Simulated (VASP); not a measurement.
## Band-structure run of Sr₃SnO

The run: band-structure run of Sr₃SnO (Pm-3m, 5 atoms in the cell). Method and program: Kohn-Sham DFT of a periodic cell, rSCAN, VASP PAW PBE potentials, recommended (VASP 6.6.1).

The structure derives from an entry of the Crystallography Open Database. The run did not end well.

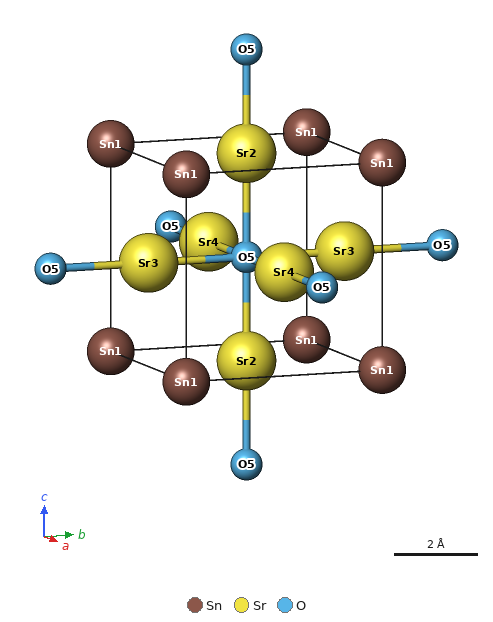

**Figure 1.** The structure as given in the input (ball-and-stick view of the cell of the calculation, seen slightly off an axis; bonded neighbours outside the cell are drawn too; atoms are numbered from 1 in the order of the input).

INCAR
```
SYSTEM = Sr3SnO
  ALGO = Normal
  EDIFF = 1E-6
  ENCUT = 520
  ISIF = 2
  ISMEAR = -1
  LASPH = .TRUE.
  LCHARG = .FALSE.
  LMIXTAU = .TRUE.
  LREAL = .FALSE.
  LWAVE = .FALSE.
  METAGGA = RSCAN
  NBANDS = 33
  NELM = 60
  PREC = Accurate
  SIGMA = 0.05
```

KPOINTS
```
k-points
0
G
  5 5 5
  0 0 0
```

KPOINTS_OPT
```
path GXMGRX,MR
15
line-mode
reciprocal
 0.0000000000  0.0000000000  0.0000000000  G
 0.0000000000  0.5000000000  0.0000000000  X

 0.0000000000  0.5000000000  0.0000000000  X
 0.5000000000  0.5000000000  0.0000000000  M

 0.5000000000  0.5000000000  0.0000000000  M
 0.0000000000  0.0000000000  0.0000000000  G

 0.0000000000  0.0000000000  0.0000000000  G
 0.5000000000  0.5000000000  0.5000000000  R

 0.5000000000  0.5000000000  0.5000000000  R
 0.0000000000  0.5000000000  0.0000000000  X

 0.5000000000  0.5000000000  0.0000000000  M
 0.5000000000  0.5000000000  0.5000000000  R
```

POSCAR
```
Sr3SnO
1.0
    5.1200000000      0.0000000000      0.0000000000
    0.0000000000      5.1200000000      0.0000000000
    0.0000000000      0.0000000000      5.1200000000
Sn Sr O
1 3 1
Direct
    0.0000000000      0.0000000000      0.0000000000
    0.5000000000      0.5000000000      0.0000000000
    0.5000000000      0.0000000000      0.5000000000
    0.0000000000      0.5000000000      0.5000000000
    0.5000000000      0.5000000000      0.5000000000
```

Launched with:
```bash
cat potpaw_PBE.64/Sn_d/POTCAR potpaw_PBE.64/Sr_sv/POTCAR potpaw_PBE.64/O/POTCAR > POTCAR
mpirun -np 1 vasp_std > vasp.out
```

OSZICAR
```
N       E                     dE             d eps       ncg     rms          rms(c)
DAV:   1     0.370160250280E+03    0.37016E+03   -0.24139E+04   660   0.165E+03
DAV:   2    -0.880863648277E+02   -0.45825E+03   -0.43329E+03   693   0.450E+02
DAV:   3    -0.150754313271E+03   -0.62668E+02   -0.61608E+02   902   0.149E+02
DAV:   4    -0.155834269460E+03   -0.50800E+01   -0.50050E+01  1008   0.343E+01
DAV:   5    -0.156079519336E+03   -0.24525E+00   -0.24483E+00  1080   0.686E+00    0.253E+01
DAV:   6    -0.141799132184E+03    0.14280E+02   -0.15071E+01   818   0.191E+01    0.208E+01
DAV:   7    -0.138333565117E+03    0.34656E+01   -0.21640E+00   844   0.950E+00    0.902E+00
DAV:   8    -0.141050757362E+03   -0.27172E+01   -0.16191E+00   742   0.639E+00    0.567E+00
DAV:   9    -0.138621740334E+03    0.24290E+01   -0.66599E-01   695   0.527E+00    0.212E+00
DAV:  10    -0.138792414629E+03   -0.17067E+00   -0.30209E-01   723   0.387E+00    0.419E-01
[... 58 further cycles ...]
DAV:   7    -0.632242783023E+04   -0.41889E-02     1056
DAV:   8    -0.632242787977E+04   -0.49535E-04      944
DAV:   9    -0.632242788199E+04   -0.22215E-05      688
DAV:  10    -0.632242788218E+04   -0.19505E-06      608
       N       E                     dE             ncg
DAV:   1    -0.129487122546E+04   -0.13498E+05      660
DAV:   2    -0.578745523732E+04   -0.44926E+04      676
DAV:   3    -0.638030875678E+04   -0.59285E+03     1005
DAV:   4    -0.641055428067E+04   -0.30246E+02      862
DAV:   5    -0.641353699176E+04   -0.29827E+01     1176
DAV:   6    -0.641358239710E+04   -0.45405E-01      902
```

Parts of OUTCAR
```
SYSTEM = Sr3SnO
   EDIFF = 1E-6
   ENCUT = 520
   ISIF = 2
   ISMEAR = -1
   LASPH = .TRUE.
   LREAL = .FALSE.
   METAGGA = RSCAN
   NELM = 60
   PREC = Accurate

 ion  position               nearest neighbor table
   1  0.000  0.000  0.000-   2 3.62   3 3.62   4 3.62   3 3.62   4 3.62   2 3.62   4 3.62   4 3.62
                             2 3.62   3 3.62   3 3.62   2 3.62
   2  0.500  0.500  0.000-   5 2.56   5 2.56   4 3.62   1 3.62   3 3.62   4 3.62   3 3.62   1 3.62
                             3 3.62   3 3.62   1 3.62   4 3.62   4 3.62   1 3.62
   3  0.500  0.000  0.500-   5 2.56   5 2.56   4 3.62   1 3.62   1 3.62   2 3.62   2 3.62   4 3.62
                             2 3.62   2 3.62   1 3.62   4 3.62   1 3.62   4 3.62
   4  0.000  0.500  0.500-   5 2.56   5 2.56   3 3.62   1 3.62   1 3.62   2 3.62   1 3.62   3 3.62
                             1 3.62   2 3.62   3 3.62   2 3.62   2 3.62   3 3.62
   5  0.500  0.500  0.500-   2 2.56   3 2.56   4 2.56   2 2.56   3 2.56   4 2.56

  LATTYP: Found a simple cubic cell.
 ALAT       =     5.1200000000

  Lattice vectors:

 A1 = (   5.1200000000,   0.0000000000,   0.0000000000)
 A2 = (   0.0000000000,   5.1200000000,   0.0000000000)
 A3 = (   0.0000000000,   0.0000000000,   5.1200000000)

Analysis of symmetry for initial positions (statically):
=====================================================================
 Subroutine PRICEL returns:
 Original cell was already a primitive cell.

 Routine SETGRP: Setting up the symmetry group for a
 simple cubic supercell.

 Subroutine GETGRP returns: Found 48 space group operations
 (whereof 48 operations were pure point group operations)
 out of a pool of 48 trial point group operations.

The static configuration has the point symmetry O_h .

Analysis of symmetry for dynamics (positions and initial velocities):
=====================================================================
 Subroutine PRICEL returns:
 Original cell was already a primitive cell.

 Routine SETGRP: Setting up the symmetry group for a
 simple cubic supercell.

 Subroutine GETGRP returns: Found 48 space group operations
 (whereof 48 operations were pure point group operations)
 out of a pool of 48 trial point group operations.

The dynamic configuration has the point symmetry O_h .

 Subroutine INISYM returns: Found 48 space group operations
 (whereof 48 operations are pure point group operations),
 and found     1 'primitive' translations

----------------------------------------------------------------------------------------

                                     Primitive cell

  volume of cell :     134.2177

  direct lattice vectors                    reciprocal lattice vectors
     5.120000000  0.000000000  0.000000000     0.195312500  0.000000000  0.000000000
     0.000000000  5.120000000  0.000000000     0.000000000  0.195312500  0.000000000
     0.000000000  0.000000000  5.120000000     0.000000000  0.000000000  0.195312500

  length of vectors
     5.120000000  5.120000000  5.120000000     0.195312500  0.195312500  0.195312500

  position of ions in fractional coordinates (direct lattice)
     0.000000000  0.000000000  0.000000000
     0.500000000  0.500000000  0.000000000
     0.500000000  0.000000000  0.500000000
     0.000000000  0.500000000  0.500000000
     0.500000000  0.500000000  0.500000000

  ion indices of the primitive-cell ions
   primitive index   ion index
                 1           1
                 2           2
                 3           3
                 4           4
                 5           5

----------------------------------------------------------------------------------------

 KPOINTS: k-points

Automatic generation of k-mesh.
 Grid dimensions read from file:
 generate k-points for:    5    5    5

 Generating k-lattice:

  Cartesian coordinates                     Fractional coordinates (reciprocal lattice)
     0.039062500  0.000000000  0.000000000     0.200000000  0.000000000  0.000000000
     0.000000000  0.039062500  0.000000000     0.000000000  0.200000000  0.000000000
     0.000000000  0.000000000  0.039062500     0.000000000  0.000000000  0.200000000

  Length of vectors
     0.039062500  0.039062500  0.039062500

  Shift w.r.t. Gamma in fractional coordinates (k-lattice)
     0.000000000  0.000000000  0.000000000

 Subroutine IBZKPT returns following result:
 ===========================================

 Found     10 irreducible k-points:

 Following reciprocal coordinates:
            Coordinates               Weight
  0.000000  0.000000  0.000000      1.000000
  0.200000  0.000000  0.000000      6.000000
  0.400000  0.000000  0.000000      6.000000
  0.200000  0.200000  0.000000     12.000000
  0.400000  0.200000  0.000000     24.000000
  0.400000  0.400000  0.000000     12.000000
  0.200000  0.200000  0.200000      8.000000
  0.400000  0.200000  0.200000     24.000000
  0.400000  0.400000  0.200000     24.000000
  0.400000  0.400000  0.400000      8.000000
   k-points           NKPTS =     10   k-points in BZ     NKDIM =     10   number of bands    NBANDS=     33
   number of dos      NEDOS =    301   number of ions     NIONS =      5
   total plane-waves  NPLWV =  64000
   dimension x,y,z NGX =    40 NGY =   40 NGZ =   40
   dimension x,y,z NGXF=    80 NGYF=   80 NGZF=   80
   ions per type =               1   3   1
   NGX,Y,Z   is equivalent  to a cutoff of  12.99, 12.99, 12.99 a.u.
   NGXF,Y,Z  is equivalent  to a cutoff of  25.98, 25.98, 25.98 a.u.
 SYSTEM =  Sr3SnO
   PREC   = accura    normal or accurate (medium, high low for compatibility)
   ISTART =      0    job   : 0-new  1-cont  2-samecut
   ICHARG =      2    charge: 1-file 2-atom 10-const
   ISPIN  =      1    spin polarized calculation?
   LNONCOLLINEAR =      F non collinear calculations
   LSORBIT =      F    spin-orbit coupling
   LASPH  =      T    aspherical Exc in radial PAW
   ENCUT  =  520.0 eV  38.22 Ry    6.18 a.u.   9.52  9.52  9.52*2*pi/ulx,y,z
   NELM   =     60;   NELMIN=  2; NELMDL= -5     # of ELM steps
   EDIFF  = 0.1E-05   stopping-criterion for ELM
   LREAL  =      F    real-space projection
   EDIFFG = 0.1E-04   stopping-criterion for IOM
   NSW    =      0    number of steps for IOM
   IBRION =     -1    ionic relax: 0-MD 1-quasi-New 2-CG
   NFREE  =      0    steps in history (QN), initial steepest desc. (CG)
   ISIF   =      2    stress and relaxation
   ISYM   =      2    0-nonsym 1-usesym 2-fastsym
   POTIM  = 0.5000    time-step for ionic-motion
   TEBEG  =    0.0;   TEEND  =   0.0 temperature during run
   PSTRESS=    0.0 pullay stress
   NELECT =      50.0000    total number of electrons
   NUPDOWN=      -1.0000    fix difference up-down
   EMIN   =  10.00;   EMAX   =-10.00  energy-range for DOS
   EFERMI =   0.00;   METHOD = LEGACY
   ISMEAR =    -1;   SIGMA  =   0.05  broadening in eV -4-tet -1-fermi 0-gaus
   EFERMI_NEDOS =   21; number of points for ismear=-14 and -15
   IALGO  =     38    algorithm
   IMIX   =      4    mixing-type and parameters
     AMIX     =   0.40;   BMIX     =  1.00
     AMIX_MAG =   1.60;   BMIX_MAG =  1.00
  volume/ion in A,a.u.               =      26.84       181.15
  Fermi-wavevector in a.u.,A,eV,Ry     =   1.177954  2.226010 18.879102  1.387575
  Thomas-Fermi vector in A             =   2.314291
   LORBIT       =      0    0 simple, 1 ext, 2 COOP (PROOUT), +10 PAW based schemes
   METAGGA = RSCAN    functional components
   LHFCALC =     F    Hartree Fock is set to
   AEXX    =    0.0000 exact exchange contribution
   IVDW    =     0    specifies the selected vdW correction
   LEPSILON=     F    determine dielectric tensor
   LRPA    =     F    only Hartree local field effects (RPA)
 non-spin polarized calculation
  energy-cutoff  :      520.00
  volume of cell :      134.22
 maximum number of plane-waves:      3695
 NGX is ok and might be reduce to    40
   NGX = 19   NGY = 19   NGZ = 19

 number of electron      50.0000010 magnetization

 Free energy of the ion-electron system (eV)
  ---------------------------------------------------
  ext. energy  EPLUGINS =         0.00000000
  ---------------------------------------------------
  free energy    TOTEN  =      -138.88972851 eV

  energy without entropy =     -138.88699772  energy(sigma->0) =     -138.88836312

 E-fermi :   4.4288     XC(G=0):  -9.9209     alpha+bet :-10.7926

 val. band max:        4.4242033734   @ k =   0.0000   0.0000   0.0000
 cond. band min:       4.7198062645   @ k =   0.2000   0.0000   0.0000
 fundamental gap:      0.2956028911
 Fermi energy:         4.4287691722

 k-point     1 :       0.0000    0.0000    0.0000
  band No.  band energies     occupation
      1     -32.9679      2.00000
      2     -32.8412      2.00000
      3     -32.8412      2.00000
      4     -16.6132      2.00000
      5     -16.6132      2.00000
      6     -16.6132      2.00000
      7     -16.6056      2.00000
      8     -16.6056      2.00000
      9     -15.2453      2.00000
     10     -14.7221      2.00000
     11     -14.7221      2.00000
     12     -14.7221      2.00000
     13     -14.3013      2.00000
     14     -14.3013      2.00000
     15     -14.3013      2.00000
     16     -14.0907      2.00000
     17     -14.0907      2.00000
     18     -14.0907      2.00000
     19      -3.1500      2.00000
     20       0.5939      2.00000
     21       0.5939      2.00000
     22       0.5939      2.00000
     23       4.3847      1.41438
     24       4.3847      1.41438
     25       4.4242      1.04563
     26       4.4242      1.04563
     27       4.4242      1.04563
     28       5.1875      0.00000
     29       5.1875      0.00000
     30       5.1875      0.00000
     31       6.3531      0.00000
     32       8.6912      0.00000
     33       8.6917      0.00000

 k-point     2 :       0.2000    0.0000    0.0000
  band No.  band energies     occupation
      1     -32.9571      2.00000
      2     -32.8515      2.00000
      3     -32.8411      2.00000
      4     -16.6154      2.00000
      5     -16.6154      2.00000
      6     -16.6132      2.00000
      7     -16.6070      2.00000
      8     -16.6047      2.00000
      9     -15.5837      2.00000
     10     -14.6868      2.00000
     11     -14.6868      2.00000
     12     -14.5227      2.00000
     13     -14.3134      2.00000
     14     -14.3134      2.00000
     15     -14.3052      2.00000
     16     -14.1131      2.00000
     17     -14.1131      2.00000
     18     -13.8812      2.00000
     19      -2.9718      2.00000
     20       0.2073      2.00000
     21       0.5498      2.00000
     22       0.5498      2.00000
     23       2.7997      2.00000
     24       3.9322      1.99990
     25       3.9322      1.99990
     26       4.7198      0.00591
     27       5.3352      0.00000
     28       5.3783      0.00000
     29       6.0013      0.00000
     30       6.0013      0.00000
     31       7.4834      0.00000
     32       8.2347      0.00000
     33       9.0083      0.00000

 k-point     3 :       0.4000    0.0000    0.0000
  band No.  band energies     occupation
      1     -32.9324      2.00000
      2     -32.8753      2.00000
      3     -32.8408      2.00000
      4     -16.6188      2.00000
      5     -16.6188      2.00000
      6     -16.6131      2.00000
      7     -16.6093      2.00000
      8     -16.6033      2.00000
      9     -15.8879      2.00000
     10     -14.6127      2.00000
     11     -14.6127      2.00000
     12     -14.4633      2.00000
     13     -14.3541      2.00000
     14     -14.3541      2.00000
     15     -14.3116      2.00000
     16     -14.1456      2.00000
     17     -14.1456      2.00000
     18     -13.5171      2.00000
     19      -2.6275      2.00000
     20      -0.3532      2.00000
     21       0.4823      2.00000
     22       0.4823      2.00000
     23       1.5921      2.00000
     24       3.5377      2.00000
     25       3.5377      2.00000
     26       5.4877      0.00000
     27       5.6658      0.00000
     28       6.4310      0.00000
     29       7.3440      0.00000
     30       7.3440      0.00000
     31       7.5009      0.00000
     32       7.7510      0.00000
     33       8.8898      0.00000

 k-point     4 :       0.2000    0.2000    0.0000
  band No.  band energies     occupation
      1     -32.9472      2.00000
      2     -32.8552      2.00000
      3     -32.8466      2.00000
      4     -16.6165      2.00000
      5     -16.6154      2.00000
      6     -16.6151      2.00000
      7     -16.6067      2.00000
      8     -16.6049      2.00000
      9     -15.8175      2.00000
     10     -14.6510      2.00000
     11     -14.5744      2.00000
     12     -14.5251      2.00000
     13     -14.3518      2.00000
     14     -14.3198      2.00000
     15     -14.2629      2.00000
     16     -14.1420      2.00000
     17     -14.0858      2.00000
     18     -13.7190      2.00000
     19      -2.8204      2.00000
     20       0.1481      2.00000
     21       0.1560      2.00000
     22       0.5043      2.00000
     23       2.6985      2.00000
     24       3.0477      2.00000
     25       3.6900      2.00000
     26       5.0790      0.00000
     27       5.6532      0.00000
     28       6.2019      0.00000
     29       6.2349      0.00000
     30       6.2489      0.00000
     31       7.9568      0.00000
     32       8.3241      0.00000
     33       8.9966      0.00000

 k-point     5 :       0.4000    0.2000    0.0000
  band No.  band energies     occupation
      1     -32.9239      2.00000
      2     -32.8754      2.00000
      3     -32.8485      2.00000
      4     -16.6186      2.00000
      5     -16.6180      2.00000
      6     -16.6151      2.00000
      7     -16.6083      2.00000
      8     -16.6037      2.00000
      9     -16.0773      2.00000
     10     -14.5739      2.00000
     11     -14.5473      2.00000
     12     -14.4852      2.00000
     13     -14.3767      2.00000
     14     -14.3507      2.00000
     15     -14.2175      2.00000
     16     -14.1872      2.00000
     17     -14.1110      2.00000
     18     -13.4030      2.00000
     19      -2.5355      2.00000
     20      -0.4233      2.00000
     21       0.0524      2.00000
     22       0.4349      2.00000
     23       1.8413      2.00000
     24       2.9809      2.00000
     25       3.4080      2.00000
     26       5.7686      0.00000
     27       5.9934      0.00000
     28       6.8772      0.00000
     29       6.9327      0.00000
     30       7.1134      0.00000
     31       7.9632      0.00000
     32       8.1735      0.00000
     33       8.4802      0.00000

 [... the levels of 4 k-points are left out ...]

 k-point    10 :       0.4000    0.4000    0.4000
  band No.  band energies     occupation
      1     -32.8894      2.00000
      2     -32.8772      2.00000
      3     -32.8772      2.00000
      4     -16.6573      2.00000
      5     -16.6144      2.00000
      6     -16.6144      2.00000
      7     -16.6110      2.00000
      8     -16.6029      2.00000
      9     -16.6029      2.00000
     10     -14.6275      2.00000
     11     -14.6174      2.00000
     12     -14.6174      2.00000
     13     -14.1439      2.00000
     14     -14.1439      2.00000
     15     -14.1226      2.00000
     16     -14.0739      2.00000
     17     -14.0739      2.00000
     18     -12.9116      2.00000
     19      -2.4469      2.00000
     20      -0.6847      2.00000
     21      -0.6639      2.00000
     22      -0.6639      2.00000
     23       2.7776      2.00000
     24       3.1066      2.00000
     25       3.1066      2.00000
     26       5.8099      0.00000
     27       5.8099      0.00000
     28       5.9395      0.00000
     29       7.3437      0.00000
     30       7.3437      0.00000
     31       7.7745      0.00000
     32       8.4118      0.00000
     33       9.2114      0.00000

------------------------ aborting loop because EDIFF is reached ----------------------------------------

  FORCE on cell =-STRESS in cart. coord.  units (eV):
  Direction    XX          YY          ZZ          XY          YZ          ZX
  --------------------------------------------------------------------------------------
  -------------------------------------------------------------------------------------
  Total        0.6625108      0.6625108      0.6625108     -0.0000000      0.0000000      0.0000000
  in kB        7.9084912      7.9084912      7.9084912     -0.0000000      0.0000000      0.0000000
  external PRESSURE =       7.9084912 kB  Pullay stress =       0.0000000 kB

 VOLUME and BASIS-vectors are now :
 -----------------------------------------------------------------------------
  energy-cutoff  :      520.00
  volume of cell :      134.22
      direct lattice vectors                 reciprocal lattice vectors
     5.120000000  0.000000000  0.000000000     0.195312500  0.000000000  0.000000000
     0.000000000  5.120000000  0.000000000     0.000000000  0.195312500  0.000000000
     0.000000000  0.000000000  5.120000000     0.000000000  0.000000000  0.195312500

 POSITION                                       TOTAL-FORCE (eV/Angst)
 -----------------------------------------------------------------------------------
      0.00000      0.00000      0.00000         0.000000      0.000000      0.000000
      2.56000      2.56000      0.00000         0.000000      0.000000      0.000000
      2.56000      0.00000      2.56000         0.000000      0.000000      0.000000
      0.00000      2.56000      2.56000         0.000000      0.000000      0.000000
      2.56000      2.56000      2.56000         0.000000      0.000000      0.000000
 -----------------------------------------------------------------------------------
    total drift:                                0.000000      0.000000     -0.000000

  FREE ENERGIE OF THE ION-ELECTRON SYSTEM (eV)
  ---------------------------------------------------
  free  energy   TOTEN  =      -138.8897285144 eV

  energy  without entropy=     -138.8869977230  energy(sigma->0) =     -138.88836312
```

Outcome

```json
{"quantity": "outcome", "value": "stopped at the time limit"}
{"quantity": "space group (tolerance 0.01 Å)", "value": "Pm-3m (221)"}
{"quantity": "hardware", "value": "1 thread of Intel Xeon @ 2.90GHz (Ice Lake), 128 GiB of memory available, shared host"}
{"quantity": "wall time", "value": "16 min"}
```

The run was cut off by its time limit, so the output is incomplete.
